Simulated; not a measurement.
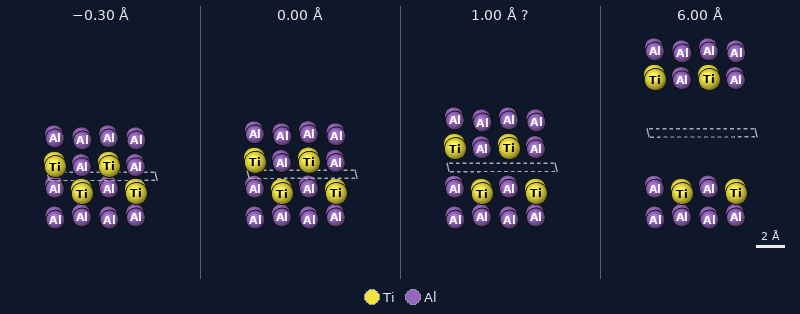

A scan of solid TiAl2 (Cmmm): the crystal is pulled apart rigidly along the normal of the (0 −1 0) plane of the conventional cell, at a cut between a plane of Al/Ti below and one of Al/Ti above, 1.86 Å apart. One cut stands in each cell, which starts 12.1 Å high; nothing is relaxed, and the dashed outline marks the cut. Style: spheres-only. Shown: the layers on both sides of the cut, from the side, nearly along the cut plane.

These are results of an electronic-structure code, DFT PBEsol, scalar-relativistic, plane waves, PAW, not measurements. Set-up: plane-wave cutoff 420 eV; k-point mesh 12 × 12 × 4; occupations gaussian; smearing width 0.15 eV; no spin polarisation. Energies (free energies at the smearing named) are counted from the relaxed crystal.

```tsv
opening (Å)	ΔE per area (J/m²)
−0.30	0.481
−0.15	0.110
0.00	0.000
0.25	0.225
0.50	0.723
0.75	1.285
1.00	?
1.50	2.584
2.00	3.062
3.00	3.445
4.50	3.532
6.00	3.537
```

**One row is withheld. What is its energy?**

A straight line between the two neighbours gives 1.718 J/m². A cubic through the four nearest rows (0.50, 0.75, 1.50, 2.00) gives, with Lagrange weights, (−0.3333)(0.723) + (1.0667)(1.285) + (0.3333)(2.584) + (−0.0667)(3.062) = 1.787 J/m². The calculation gives 1.803 J/m², so the cubic is 0.016 J/m² too low and the straight line 0.085 J/m² too low, as the curve bends downwards here.

The whole profile:

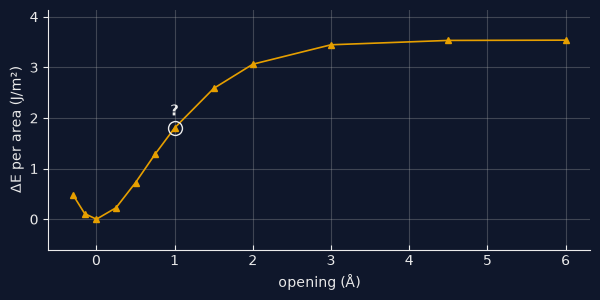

Timing: 12 of the runs behind this (PBEsol single point; inputs of 12 atoms) needed 32 to 81 s of wall time each (median 39 s), on 2 threads of Arm Neoverse V2. Launch command: `dft run input.yaml --threads 2 --pin off --max-ram 5120MiB --backend cpu --events-out ev --progress --plain --runs-dir out`. The hosts were shared, and the program was a development build.
